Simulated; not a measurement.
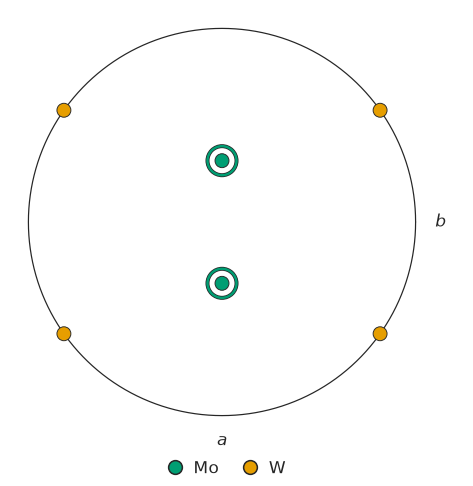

Crystal: MoW, the input geometry of an electronic-structure calculation (not necessarily at equilibrium). Directions from one tungsten atom at (1/2, 0, 1/2) to its bonded neighbours, in stereographic projection down c (filled: above the plane of the page or in it, open: below). The drawing is computed from the coordinates (standard cell, symmetry found to 0.002 Å).

Neighbours are counted up to 3.07 Å for Mo, 3.06 Å for W.

```
Mo W
1.0
     3.15857    0.00000    0.00000
     0.00000    4.46860    0.00000
     0.00000    0.00000    4.48659
Mo W
2 2
Cartesian
  0.0000 0.0000 0.0000
  1.5793 2.2343 0.0000
  1.5793 0.0000 2.2433
  0.0000 2.2343 2.2433
```

> How many neighbours are there, and at what angles?

8: 4 Mo at 2.74 Å, 4 W at 2.74 Å. Angles between bonds: 70° (2×), 71° (10×), 109° (10×), 110° (2×), 180° (4×).

> What is the site's symmetry in the crystal?

Point group mmm (D2h), order 8: three twofold axes, three mirror planes, an inversion centre. In Cmmm, No. 65 this is Wyckoff position 2c.

The r2SCAN single point behind this (2 atoms in its input) needed 42 s of wall time on one thread (processor not recorded). The program was a development build.
